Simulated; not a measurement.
## Two runs on GeSi7

System: GeSi7 (Cm, 8 atoms in the cell).
Method of run 1: DFT PBEsol, scalar-relativistic, plane waves, PAW, PAW set soft_1, no spin polarisation.

The structure derives from a Materials Project entry. Text and figures count atoms from 1; the logs count them from 0 in places.

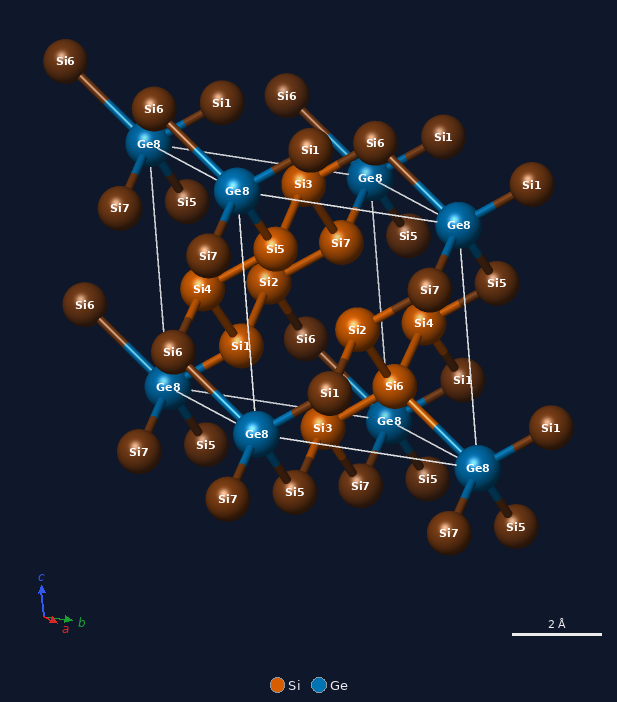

**Figure 1.** The structure (ball-and-stick view of the cell of the calculation, seen slightly off an axis; neighbours outside the cell are drawn fainter; atoms are numbered from 1 in the order of the input). An atom can appear more than once, as a periodic image.

### Input file, run 1
```yaml
crystal:
  lattice:
    - [5.4589494008, 0.0, -0.6004844341]
    - [0.0, 5.4589494008, -0.6004844341]
    - [-0.6004844341, -0.6004844341, 5.4589494008]
  atoms:
    - { symbol: Si, position: [0.2525986838, 0.2525986838, 0.2525986838] }
    - { symbol: Si, position: [0.0, 0.5, 0.5] }
    - { symbol: Si, position: [0.5, 0.5, 0.0] }
    - { symbol: Si, position: [0.5, 0.0, 0.5] }
    - { symbol: Si, position: [0.7474013162, 0.2525986838, 0.7474013162] }
    - { symbol: Si, position: [0.7474013162, 0.7474013162, 0.2525986838] }
    - { symbol: Si, position: [0.2525986838, 0.7474013162, 0.7474013162] }
    - { symbol: Ge, position: [0.0, 0.0, 0.0] }
basis:
  ecutwfc: 420
kpoints:
  mp_grid: { grid: [6, 6, 6] }
hamiltonian:
  xc: pbesol
  pseudopotentials: { kind: paw, paw: { folder: soft_1 } }
scf:
  occupations: { method: gaussian, width: 0.03 }
output:
  forces: true
  stress: true
  eigenvalues: true
  write_density: true
  write_potential: true
  elf: true
  volumetric_format: npy
```

Launched with:
```bash
dft run input.yaml --threads 2 --pin off --max-ram 4096MiB --backend cpu --events-out ev --progress --plain --runs-dir out
```

Hardware: 2 threads of Arm Neoverse N1, 98 GiB of memory available, shared host.

### Output, shortened to warnings, some set-up lines, iterations and results (run 1)
```
Warning: [file] the record states the generating functional pbe (its physics header spells it `PBE`), which answers neither for hamiltonian.xc's functional nor for the pbesol family's — results may be inconsistent (PPs are generated against a specific XC)
Warning: [file] the record states the generating functional pbe (its physics header spells it `PBE`), which answers neither for hamiltonian.xc's functional nor for the pbesol family's — results may be inconsistent (PPs are generated against a specific XC)
Basis set: ecut = 420 eV, 3107 PW (Γ), exchange–correlation on 80×80×80 points (8 copies of the dense FFT grid, shifted against one another)
Symmetry: 2 space group operations
k-points: 68 of 216 (time reversal used)
Initial density: superposition of atomic densities (chi_scale 0.1, normalization cell, long waves kept (reshape's long-wave potential 0.01 eV rms))
[...]
SCF iter   1: F=—  HF=-8600.325277 eV  |F-HF|=—  |Δ(HF+E_count)|=         —  Δρ=5.35e-2  dr2=5.22e0  ethr=3.10e-3  ⟨swp⟩=9.6  Hψ=12370  notcnv=0
SCF iter   2: F=—  HF=-8599.143371 eV  |F-HF|=—  |Δ(HF+E_count)|=    1.18e0  Δρ=3.11e-2  dr2=1.94e0  ethr=3.10e-3  ⟨swp⟩=3.2  Hψ=3889  notcnv=0  defer=184
SCF iter   3: F=—  HF=-8598.511905 eV  |F-HF|=—  |Δ(HF+E_count)|=   6.31e-1  Δρ=4.55e-3  dr2=3.25e-2  ethr=3.10e-3  ⟨swp⟩=2.8  Hψ=3354  notcnv=0  defer=184
SCF iter   4: F=—  HF=-8598.498710 eV  |F-HF|=—  |Δ(HF+E_count)|=   1.32e-2  Δρ=2.28e-3  dr2=1.06e-2  ethr=7.73e-5  ⟨swp⟩=3.1  Hψ=4512  notcnv=0  defer=192
SCF iter   5: F=—  HF=-8598.497709 eV  |F-HF|=—  |Δ(HF+E_count)|=   1.00e-3  Δρ=1.02e-3  dr2=3.30e-3  ethr=2.53e-5  ⟨swp⟩=2.0  Hψ=2292  notcnv=0  defer=192
SCF iter   6: F=—  HF=-8598.497588 eV  |F-HF|=—  |Δ(HF+E_count)|=   1.20e-4  Δρ=3.19e-4  dr2=3.40e-4  ethr=7.85e-6  ⟨swp⟩=3.0  Hψ=3211  notcnv=0  defer=192
SCF iter   7: F=—  HF=-8598.497547 eV  |F-HF|=—  |Δ(HF+E_count)|=   4.14e-5  Δρ=4.26e-5  dr2=5.10e-6  ethr=8.09e-7  ⟨swp⟩=2.0  Hψ=3192  notcnv=0  defer=192
SCF iter   8: F=—  HF=-8598.497595 eV  |F-HF|=—  |Δ(HF+E_count)|=   4.82e-5  Δρ=8.57e-6  dr2=1.46e-7  ethr=1.21e-8  ⟨swp⟩=2.0  Hψ=3224  notcnv=0  defer=192
SCF iter   9: F=-8598.497595 eV  HF=-8598.497595 eV  |F-HF|=1.40e-10  |Δ(HF+E_count)|=   5.47e-8  Δρ=1.51e-6  dr2=5.48e-9  ethr=2.38e-10  ⟨swp⟩=18.1  Hψ=16572  notcnv=0
SCF 1 converged in 9 iterations: F = -8598.497595 eV  dr2 = 5.48e-9
SCF converged after 9 iterations
Free energy (F): -8598.497595 eV
Harris-Foulkes:  -8598.497595 eV  (|F-HF|=1.40e-10)
Internal energy: -8598.496000 eV  (E = F + TS)
E sigma→0 (E₀):  -8598.496798 eV
Entropy (-TS):   -0.001595 eV (-0.199 meV/atom)
Fermi energy:    6.691858 eV
--- Per-component energies (eV) ---
  E_band       = -128.202955
  E_kinetic    = 385.723395
  E_local      = -3004.833397  (includes V_loc(G=0)·N_el)
  E_nonlocal   = 385.640697
  E_hartree    = 1405.775469
  E_xc         = -466.299438
  E_vxc        = -404.234748  (∫ρ·V_xc dr)
  E_paw        = -5456.444169  (= ΣΔE_a)
  E_vpaw       = -302.050286  (= ΣTr[D̂ρ^β])
  E_aug_tail   = 0.000286  (compensation charges beyond the density's cutoff)
  E_ewald      = -1849.197706
  E_core_change = 1.138863  (= ΣΔE_core)
  E_smearing   = -0.001595  (= −TS)
  E_closure    = 0.000000  (closes the sum)
  Σ components = -8598.497595   (vs F -8598.497595, Δ=0.00e0)
--- Forces (eV/Å), atoms counted from 1 ---
  atom   1  Si     3.24712160     3.24712160     2.46639476
  atom   2  Si    -3.15844163    -3.10985320    -2.25627027
  atom   3  Si    -3.14610763    -3.14610763    -2.51122527
  atom   4  Si    -3.10985320    -3.15844163    -2.25627027
  atom   5  Si     3.04056419     3.25912716     2.21842983
  atom   6  Si     3.12256470     3.12256470     2.47758322
  atom   7  Si     3.25912716     3.04056419     2.21842983
  atom   8  Ge    -3.25499260    -3.25499260    -2.35707394
  max |Σ_I F_I| component: 1.74e-5 eV/Å
--- Stress (GPa, compression-positive) ---
       11.780887      12.149735      24.001274
       12.149735      11.780887      24.001274
       24.001275      24.001275      12.199683
  P = ⅓ Tr σ = 11.9205 GPa (119.205 kbar)
```

The input of run 2 differs as follows (lines with − go, lines with + come):
```diff
-    - [5.4589494008, 0.0, -0.6004844341]
-    - [0.0, 5.4589494008, -0.6004844341]
-    - [-0.6004844341, -0.6004844341, 5.4589494008]
+    - [5.4589494008, 0.0, -0.4503633256]
+    - [0.0, 5.4589494008, 0.0]
+    - [-0.4503633256, 0.0, 5.4589494008]
```

How does run 2 compare with run 1?

With the same functional and potentials, run 2 lies 501.7 meV per atom lower. The pressure goes from 11.92 to 3.13 GPa. The largest force goes from 5.213 to 1.792 eV/Å. The volume per atom goes from 19.84 to 20.20 Å³. The SCF takes 8 iterations against 9. The irreducible k-points go from 68 to 52. The plane waves at Γ go from 3107 to 3133.

### Output, shortened to warnings, some set-up lines, iterations and results (run 2)
```
Warning: [file] the record states the generating functional pbe (its physics header spells it `PBE`), which answers neither for hamiltonian.xc's functional nor for the pbesol family's — results may be inconsistent (PPs are generated against a specific XC)
Warning: [file] the record states the generating functional pbe (its physics header spells it `PBE`), which answers neither for hamiltonian.xc's functional nor for the pbesol family's — results may be inconsistent (PPs are generated against a specific XC)
Basis set: ecut = 420 eV, 3133 PW (Γ), exchange–correlation on 80×80×80 points (8 copies of the dense FFT grid, shifted against one another)
Symmetry: 4 space group operations
k-points: 52 of 216 (time reversal used)
Initial density: superposition of atomic densities (chi_scale 0.1, normalization cell, long waves kept (reshape's long-wave potential 0.01 eV rms))
[...]
SCF iter   1: F=—  HF=-8603.593855 eV  |F-HF|=—  |Δ(HF+E_count)|=         —  Δρ=4.72e-2  dr2=3.52e0  ethr=3.10e-3  ⟨swp⟩=9.8  Hψ=9005  notcnv=0
SCF iter   2: F=—  HF=-8602.836875 eV  |F-HF|=—  |Δ(HF+E_count)|=   7.57e-1  Δρ=2.65e-2  dr2=1.14e0  ethr=3.10e-3  ⟨swp⟩=2.9  Hψ=2788  notcnv=0  defer=145
SCF iter   3: F=—  HF=-8602.519558 eV  |F-HF|=—  |Δ(HF+E_count)|=   3.17e-1  Δρ=2.94e-3  dr2=1.45e-2  ethr=2.72e-3  ⟨swp⟩=3.1  Hψ=2653  notcnv=0  defer=145
SCF iter   4: F=—  HF=-8602.510025 eV  |F-HF|=—  |Δ(HF+E_count)|=   9.53e-3  Δρ=1.71e-3  dr2=5.90e-3  ethr=3.45e-5  ⟨swp⟩=2.3  Hψ=3127  notcnv=0  defer=139
SCF iter   5: F=—  HF=-8602.510982 eV  |F-HF|=—  |Δ(HF+E_count)|=   9.57e-4  Δρ=4.96e-4  dr2=6.82e-4  ethr=1.40e-5  ⟨swp⟩=2.2  Hψ=2647  notcnv=0  defer=139
SCF iter   6: F=—  HF=-8602.511286 eV  |F-HF|=—  |Δ(HF+E_count)|=   3.04e-4  Δρ=1.12e-4  dr2=3.55e-5  ethr=1.62e-6  ⟨swp⟩=2.8  Hψ=2235  notcnv=0  defer=139
SCF iter   7: F=—  HF=-8602.511364 eV  |F-HF|=—  |Δ(HF+E_count)|=   7.70e-5  Δρ=1.76e-5  dr2=5.46e-7  ethr=8.46e-8  ⟨swp⟩=2.0  Hψ=2284  notcnv=0  defer=139
SCF iter   8: F=-8602.511364 eV  HF=-8602.511364 eV  |F-HF|=6.81e-9  |Δ(HF+E_count)|=   2.00e-7  Δρ=2.91e-6  dr2=1.91e-8  ethr=2.38e-10  ⟨swp⟩=17.7  Hψ=12523  notcnv=0
SCF 1 converged in 8 iterations: F = -8602.511364 eV  dr2 = 1.91e-8
SCF converged after 8 iterations
Free energy (F): -8602.511364 eV
Harris-Foulkes:  -8602.511364 eV  (|F-HF|=6.81e-9)
Internal energy: -8602.511075 eV  (E = F + TS)
E sigma→0 (E₀):  -8602.511220 eV
Entropy (-TS):   -0.000288 eV (-0.036 meV/atom)
Fermi energy:    6.602701 eV
--- Per-component energies (eV) ---
  E_band       = -132.602573
  E_kinetic    = 379.003164
  E_local      = -2985.592654  (includes V_loc(G=0)·N_el)
  E_nonlocal   = 381.658647
  E_hartree    = 1398.257272
  E_xc         = -463.247371
  E_vxc        = -400.658299  (∫ρ·V_xc dr)
  E_paw        = -5457.051890  (= ΣΔE_a)
  E_vpaw       = -303.528168  (= ΣTr[D̂ρ^β])
  E_aug_tail   = 0.000272  (compensation charges beyond the density's cutoff)
  E_ewald      = -1856.677379
  E_core_change = 1.138863  (= ΣΔE_core)
  E_smearing   = -0.000288  (= −TS)
  E_closure    = 0.000000  (closes the sum)
  Σ components = -8602.511364   (vs F -8602.511364, Δ=0.00e0)
--- Forces (eV/Å), atoms counted from 1 ---
  atom   1  Si     0.04020677     1.74482291     0.04020677
  atom   2  Si    -0.00000000    -1.73830827     0.00000000
  atom   3  Si    -0.00000000    -1.73830827     0.00000000
  atom   4  Si    -0.00000000    -1.70726067     0.00000000
  atom   5  Si    -0.04020677     1.74482291    -0.04020677
  atom   6  Si    -0.02069729     1.74314725     0.02069729
  atom   7  Si     0.02069729     1.74314725    -0.02069729
  atom   8  Ge    -0.00000000    -1.79204247     0.00000000
  max |Σ_I F_I| component: 2.06e-5 eV/Å
--- Stress (GPa, compression-positive) ---
        3.429437      -0.000000      16.827522
       -0.000000       2.532308      -0.000000
       16.827522       0.000000       3.429437
  P = ⅓ Tr σ = 3.1304 GPa (31.304 kbar)
```

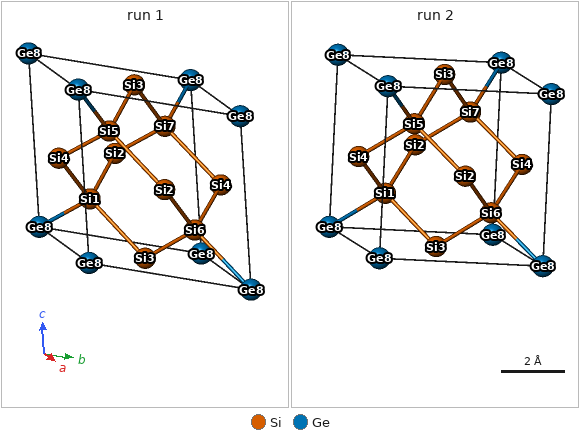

**Figure 2.** The two input geometries at one scale (ball-and-stick view of the cell of the calculation, seen slightly off an axis). No atom moves by more than 0.005 Å relative to the cell. The drawn cell changes as follows: a 5.492 → 5.477 Å (−0.3 %), b 5.492 → 5.459 Å (−0.6 %), c 5.525 → 5.477 Å (−0.9 %), α 102.5° → 90.0°, β 102.5° → 99.4°, γ 89.3° → 90.0°; the volume changes by +1.8 %. Among the contacts that change: Si6–Ge8 2.741 → 2.521 Å, Si1–Si3 2.706 → 2.488 Å, Si1–Ge8 2.042 → 2.259 Å, Si3–Si6 2.011 → 2.227 Å.

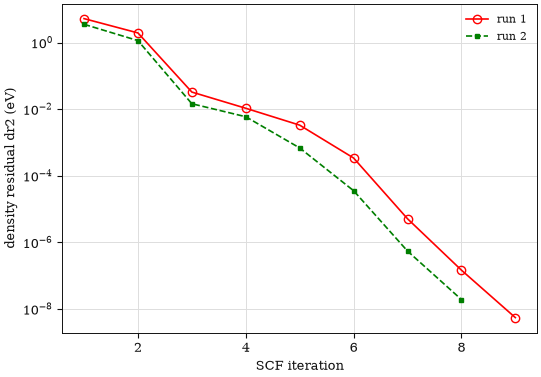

**Figure 3.** Convergence of the two runs: density residual dr2 against the SCF iteration. Run 1 takes 9 iterations in all, and run 2 takes 8.

### The two runs side by side

| quantity | run 1 | run 2 |
| --- | --- | --- |
| outcome | converged | converged |
| free energy per atom (eV) | −1074.8122 | −1075.3139 |
| gap on the mesh (eV) | 0.00 | 0.00 |
| pressure (GPa) | 11.92 | 3.13 |
| volume per atom (Å³) | 19.84 | 20.20 |
| largest force (eV/Å) | 5.213 | 1.792 |
| SCF iterations | 9 | 8 |
| irreducible k-points | 68 | 52 |
| plane waves at Γ | 3107 | 3133 |
| wall time (shared host) | 41 s | 32 s |

For both runs: Warnings: the PAW datasets were made with another functional. For run 1: The cell is under a pressure of 11.9 GPa at this level, so it is not at its volume of zero pressure.
